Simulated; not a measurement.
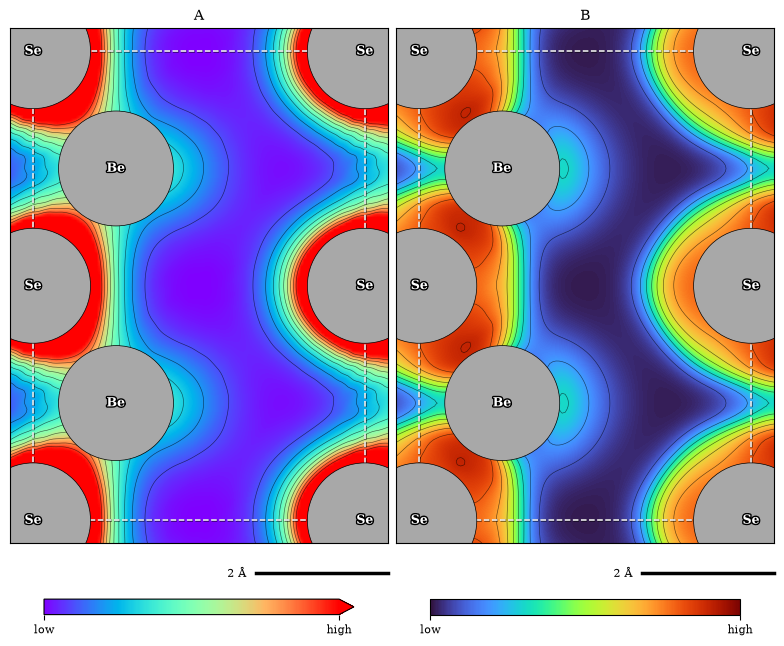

BeSe: 2 fields on the (110) plane of the conventional cell, with unlabelled colour scales. Grey discs cover the atomic cores.

Space group F-43m; computed pressure about 5 GPa in this cell.

These are results of Kohn-Sham DFT of a periodic cell, PBEsol, built-in PAW, not measurements.

```yaml
crystal:
  lattice:
    - [5.03597, 0.00000, 0.00000]
    - [0.00000, 0.00000, -5.03597]
    - [0.00000, 5.03597, 0.00000]
  atoms:
    - { symbol: Se, position: [0.75000, 0.75000, 0.25000] }
    - { symbol: Se, position: [0.25000, 0.75000, 0.75000] }
    - { symbol: Se, position: [0.25000, 0.25000, 0.25000] }
    - { symbol: Se, position: [0.75000, 0.25000, 0.75000] }
    - { symbol: Be, position: [0.50000, 0.50000, 0.00000] }
    - { symbol: Be, position: [0.00000, 0.50000, 0.50000] }
    - { symbol: Be, position: [0.00000, 0.00000, 0.00000] }
    - { symbol: Be, position: [0.50000, 0.00000, 0.50000] }
```

> Match the panels to the quantities (electron localisation function and valence pseudo-density).

Panel A: valence pseudo-density. Panel B: electron localisation function. From the grid: Be–Se (2.18 Å): the density is about 0.63 e/Å³ at the midpoint; the ELF peaks at about 0.90 between the atoms (a shared but strongly polarised pair).

Cost: a run of the PBEsol single point behind this (2 atoms in its input) needed 1.8 s of wall time on one thread of Intel Xeon at 2.3 GHz, with a peak memory of 0.34 GiB. Command: `dft run input.yaml --threads 1 --pin off --max-ram 3584MiB --backend cpu --events-out ev --progress --plain --runs-dir out`. The host was shared, and the program was a development build.
